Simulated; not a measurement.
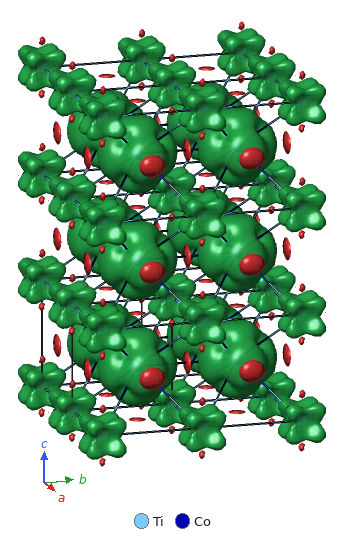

Figure. TiCo. Isosurfaces of the spin density (up minus down) at +0.008 (green) and −0.008 e/Å³ (red), seen slightly off an axis. Sticks mark near contacts.

Space group P4/mmm; a structure from a database of computed crystals, not necessarily the ambient phase; changed on purpose from its base cell (strain -0.050 along x and y, +0.000 along z, atoms carried along); computed pressure about 20 GPa in this cell; spin-polarised.

Theory: DFT PBE, scalar-relativistic, plane waves, PAW.

Core electrons are frozen (PAW), and the valence fields are smoothed inside the atomic spheres.

> Which atoms carry the moments, and with what signs?

The largest spin moments sit on Co: +0.5 μB in one cell of 2 atoms: parallel main moments, as they must be, since the calculation's own cell holds one magnetic site. The cell of the calculation (2 atoms) carries 0.5 μB of net spin moment.

The PBE single point behind this (2 atoms in its input) took 96 s of wall time on 2 threads of Intel Xeon at 2.5 GHz (Skylake/Cascade Lake), with a peak memory of 0.83 GiB. The host was shared with other jobs. The program was a development build.
